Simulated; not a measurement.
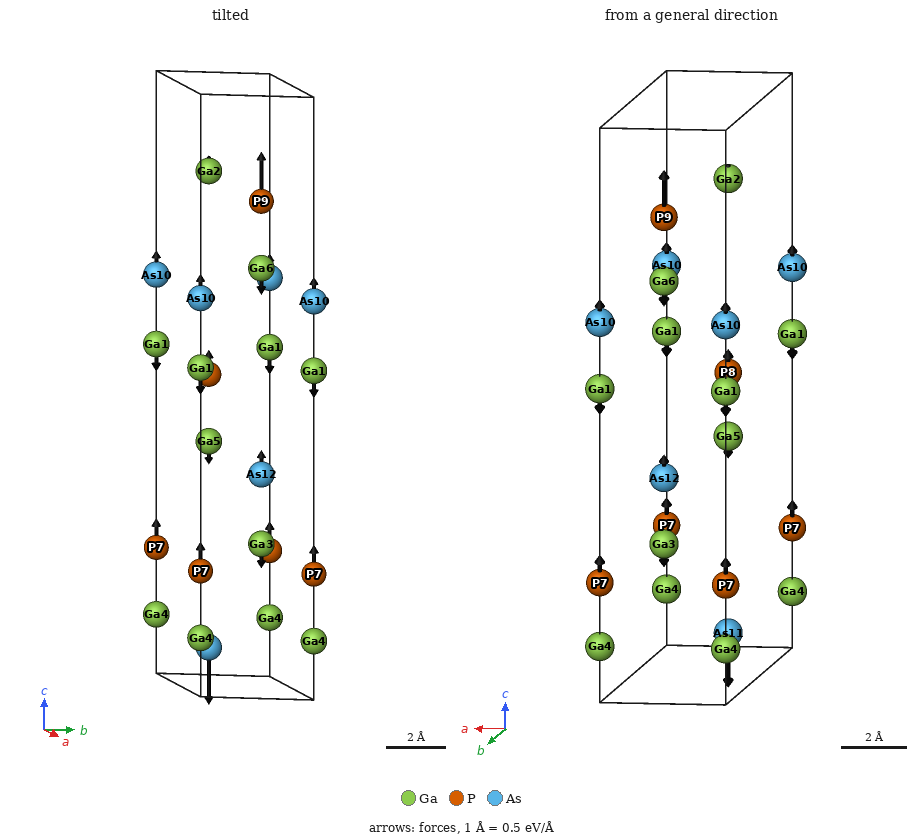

Shown here is a spheres-only view of the crystal, taken slightly off an axis and from a general direction. The lines enclose the simulation cell; boundary atoms appear with their images. The arrows are the computed forces on the atoms.

System: Ga₂AsP. Results below were computed with DFT r2SCAN, scalar-relativistic, plane waves, PAW; the settings were a plane-wave cutoff of 500 eV, an 8×8×2 mesh of k-points, Gaussian smearing of 0.05 eV, no spin polarisation.

### Is the structure at a minimum of the energy?

No. The atoms still feel forces of up to about 0.8 eV/Å, far above a usual threshold of 0.01 to 0.03 eV/Å.

### Identify the atom with the maximum force.

As11, about 0.8 eV/Å.

Origin of the cell: a structure listed in the Materials Project. The crystal was then opened or pressed together across a cut. An electronic-structure calculation with the program was run on it.

The r2SCAN single point behind this (12 atoms in its input) took 40 s (wall time) on 2 threads of Intel Xeon Platinum 8488C (Sapphire Rapids), with a peak memory of 1.3 GiB. The host was shared with other jobs. The program was a development build.
